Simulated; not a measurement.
Cell and atoms:

```xyz
3
Lattice="3.5460 0.0000 0.0000 -1.7730 3.0709 0.0000 0.0000 0.0000 31.8244" Properties=species:S:1:pos:R:3 pbc="T T T"
S     1.7730    1.0236   14.4250
Hf    3.5460    0.0000   15.9122
S     0.0000    2.0473   17.3994
```

### Work out the structure from the coordinates.

Chemical formula HfS₂. It has 3 atoms to the cell (1 Hf, 2 S). Around each S lie three Hf in a trigonal pyramidal arrangement at 2.53 Å. The Hf atoms are each bonded to six S in an octahedral arrangement at 2.53 Å. Some metal-metal contacts may not be counted. The contacts within bonding distance build HfS2 layers parallel to (001).

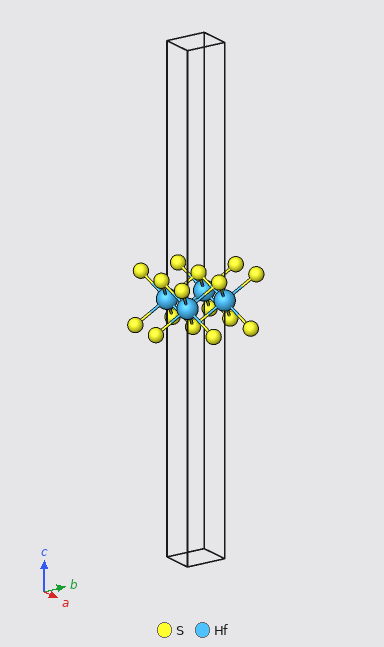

Ball-and-stick representation of a periodic structure, projected slightly off an axis. Lines trace the edges of the simulation cell. Neighbours across the faces are drawn wherever a bond reaches them. Colours: hafnium blue, sulfur yellow.

The structure comes from a structure based on an entry of the Materials Project, from which a slab or single sheet was cut. The cell was then strained or its atoms displaced on purpose. The atoms were relaxed in a fixed cell with DFT PBE+D3(BJ), scalar-relativistic, plane waves, PAW.

The PBE+D3(BJ) relaxation behind this (3 atoms in its input) needed 24 s of wall time on one thread (processor not recorded). Command: `dft run input.yaml --threads 1 --pin off --max-ram 3072MiB --backend cpu --events-out ev --progress --plain --runs-dir out`. The program was a development build.
